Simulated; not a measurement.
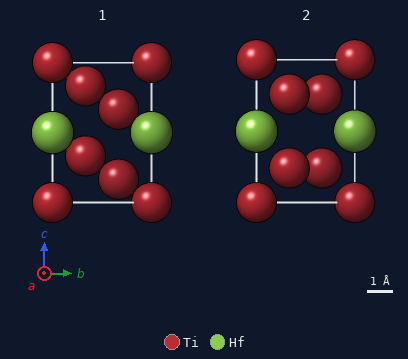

Two geometries of crystalline HfTi₅ (set up in P-3m1), drawn at one scale. One is the start of a relaxation, the other its converged end. Style: spheres-only. Shown: the cell of the calculation, reduced to other axes, along the a axis. Lengths and directions refer to the drawn axes.

Theory: DFT PBEsol, scalar-relativistic, plane waves, PAW. Settings: plane-wave cutoff 420 eV; k-point mesh 12 × 12 × 6; occupations gaussian; smearing width 0.1 eV; no spin polarisation; cell and atoms relaxed; force threshold 0.015 eV/Å; at most 60 steps.

**Which one is relaxed?**

Structure 2 is the relaxed one. Case: 1 of 6 Ti sites taken by Hf, cell and atoms relaxed. The energy falls by 141 meV per atom in 6 accepted moves (7 points after the start). The largest force component goes from 0.24 to 0.00024 eV/Å. Pressure: 0.38 GPa at the start and −0.10 GPa at the end. The SCF was repeated once at an unchanged geometry on a basis and grid sized afresh for the cell, which shifted the energy by less than 0.05 meV per atom at most. The largest moves relative to the cell, 0.53 Å, are those of Ti atoms. Hf stays in place. The drawn cell changes as follows: a = b 4.606 → 4.574 Å (−0.7 %), c 5.641 → 5.758 Å (+2.1 %); the volume changes by +0.6 %. Near-neighbour distances that change, for instance: Ti–Ti 3.257 → 2.983 Å, Hf–Ti 3.257 → 3.032 Å, Hf–Ti 2.821 → 3.032 Å, Ti–Ti 2.821 → 2.641 Å. The space group (tolerance 0.01 Å) goes from P-3m1 (No. 164) to P6/mmm (No. 191). Cost: 4.5 min on 1 thread of Intel(R) Xeon(R) Processor @ 2.70GHz, on a shared host, peak memory 0.7 GiB.
